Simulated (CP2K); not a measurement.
## Energy of ThAs along an even scaling of the cell

System: ThAs (Fm-3m, 2 atoms in the cell).
Method: Kohn-Sham DFT of a periodic cell, PBE, GTH-PBE with UZH-DZVP basis, no spin polarisation (CP2K 2026.2).

The 5 runs differ only in the geometry, by an even scaling of the cell at fixed fractional positions. The structure derives from an entry of the Crystallography Open Database.

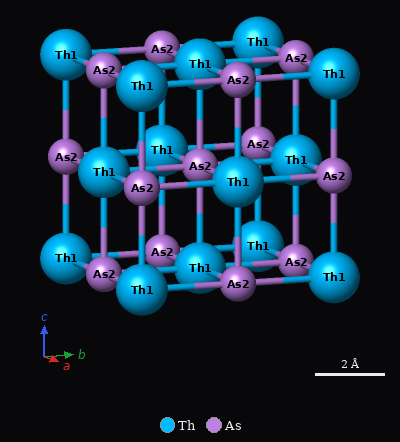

Figure 1. The structure of run 3 (ball-and-stick view of the cell 4 times as large as that of the calculation, set on its symmetry axes, seen slightly off an axis; atoms are numbered from 1 in the order of the input).

## Input of run 3
```
&GLOBAL
  PROJECT thas_eos
  RUN_TYPE ENERGY_FORCE
  PRINT_LEVEL LOW
&END GLOBAL
&FORCE_EVAL
  METHOD QS
  STRESS_TENSOR ANALYTICAL
  &DFT
    BASIS_SET_FILE_NAME BASIS_MOLOPT_PSI
    BASIS_SET_FILE_NAME BASIS_MOLOPT_UZH
    POTENTIAL_FILE_NAME GTH_POTENTIALS
    WFN_RESTART_FILE_NAME previous-RESTART.kp
    &MGRID
      CUTOFF 450
      REL_CUTOFF 60
      NGRIDS 5
    &END MGRID
    &QS
      METHOD GPW
      EPS_DEFAULT 1.0E-10
    &END QS
    &KPOINTS
      SCHEME MONKHORST-PACK 8 8 8
      GAMMA_CENTERED T
      SYMMETRY T
      SYMMETRY_BACKEND SPGLIB
    &END KPOINTS
    &SCF
      SCF_GUESS RESTART
      EPS_SCF 1.0E-6
      MAX_SCF 100
      ADDED_MOS 15
      CHOLESKY OFF
      EPS_EIGVAL 1.0E-7
      &DIAGONALIZATION ON
        ALGORITHM STANDARD
      &END DIAGONALIZATION
      &MIXING ON
        METHOD BROYDEN_MIXING
        ALPHA 0.4
        BETA 1.5
        NBUFFER 8
      &END MIXING
      &SMEAR ON
        METHOD FERMI_DIRAC
        ELECTRONIC_TEMPERATURE 580.23
      &END SMEAR
    &END SCF
    &XC
      &XC_FUNCTIONAL
        &GGA_X_PBE
        &END GGA_X_PBE
        &GGA_C_PBE
        &END GGA_C_PBE
      &END XC_FUNCTIONAL
    &END XC
    &PRINT
      &KPOINTS ON
      &END KPOINTS
      &MULLIKEN ON
      &END MULLIKEN
      &MO ON
        ENERGIES T
        OCCUPATION_NUMBERS T
        &EACH
          QS_SCF 0
        &END EACH
        ADD_LAST NUMERIC
      &END MO
    &END PRINT
  &END DFT
  &SUBSYS
    &CELL
      A 4.2508083513 0.0000000000 0.0000000000
      B 2.1254041756 3.6813080189 0.0000000000
      C 2.1254041756 1.2271026729 3.4707704850
      PERIODIC XYZ
    &END CELL
    &COORD
      Th  0.0000000000 0.0000000000 0.0000000000
      As  4.2508083512 2.4542053459 1.7353852425
    &END COORD
    &KIND Th
      BASIS_SET DZVP-MOLOPT-SR-GTH-q12
      POTENTIAL GTH-PBE-q12
    &END KIND
    &KIND As
      BASIS_SET DZVP-MOLOPT-PBE-GTH-q5
      POTENTIAL GTH-PBE-q5
      POTENTIAL_FILE_NAME POTENTIAL_UZH
    &END KIND
    &PRINT
      &ATOMIC_COORDINATES ON
      &END ATOMIC_COORDINATES
      &CELL ON
      &END CELL
    &END PRINT
  &END SUBSYS
  &PRINT
    &FORCES ON
    &END FORCES
    &STRESS_TENSOR ON
    &END STRESS_TENSOR
  &END PRINT
&END FORCE_EVAL
```

Command:
```bash
OMP_NUM_THREADS=4 cp2k.psmp -i thas_eos.inp -o thas_eos.out
```

Lattice vectors (Å) and fractional positions of run 3:
```
   4.250808    0.000000    0.000000
   2.125404    3.681308    0.000000
   2.125404    1.227103    3.470770
Th  0.000000  0.000000  0.000000
As  0.500000  0.500000  0.500000
```

Run 2 differs from it as follows:
```diff
-      A 4.2508083513 0.0000000000 0.0000000000
-      B 2.1254041756 3.6813080189 0.0000000000
-      C 2.1254041756 1.2271026729 3.4707704850
+      A 4.1944996238 0.0000000000 0.0000000000
+      B 2.0972498119 3.6325432304 0.0000000000
+      C 2.0972498119 1.2108477434 3.4247946016
-      As  4.2508083512 2.4542053459 1.7353852425
+      As  4.1944996238 2.4216954869 1.7123973008
```

## Results, with one run withheld

```csv
run,volume per atom (Å³),"free energy per atom, from the lowest run given (meV)",pressure (GPa)
1,25.559,30.50,6.66
2,26.091,?,?
3,27.156,0.00,−0.17
4,27.689,3.68,−2.01
5,28.221,13.15,−3.66
```

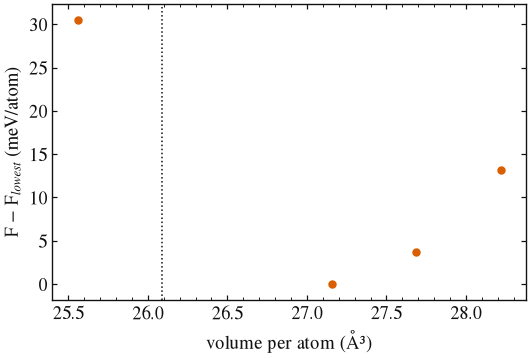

Figure 2. Free energy per atom of the runs given; the dotted line marks run 2.

Estimate the energy of run 2 from the others.

A quadratic polynomial in V^(−2/3) (the Birch–Murnaghan form), fitted to the 4 runs given, misses them by at most 0.02 meV per atom. With x = V^(−2/3) − 0.11077 Å⁻², it reads F = −0.0098568 − 102.88 x + 1.5437e+06 x² (meV per atom). At run 2 it gives 12.74 meV per atom, and the run itself gives 12.64. The slope of the fit gives a pressure −dF/dV of 4.13 GPa there, and the run prints 4.13 GPa. The fit has its minimum at 27.113 Å³ per atom, where V d²F/dV² gives 99.6 GPa: the bulk modulus at this level, since symmetry fixes the shape and the positions.

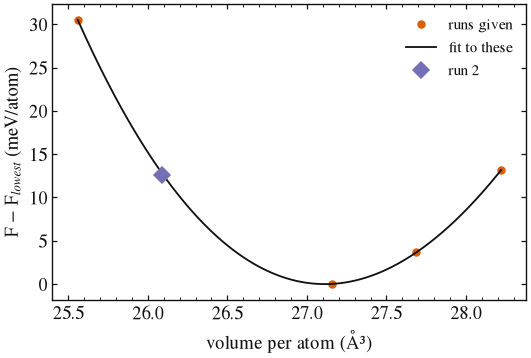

Figure 3. The fit and the withheld run.

## Some lines of the output (run 2)
```
[...]
 CELL| Volume [angstrom^3]:                                            52.182572
 CELL_REF| Volume [angstrom^3]:                                        52.182572
                        Smear method:                                FERMI_DIRAC
  Step     Update method      Time    Convergence         Total energy    Change
  Fermi energy:                                                 0.40675637682599
  Total energy:                                               -42.30140678432088
  Total energy (extrapolated to T->0):                        -42.30115664983073
 MO| E(Fermi):            0.406756 a.u.         11.068404 eV
```

Notes: Spin–orbit coupling is left out, which matters for Th.

Time and hardware: 5 timed runs behind this (PBE single point; inputs of 2 atoms) needed 2.9 to 3.4 min of wall time each (median 3 min), on 4 threads of Arm Neoverse N1. The hosts were shared with other jobs, which can slow a run.
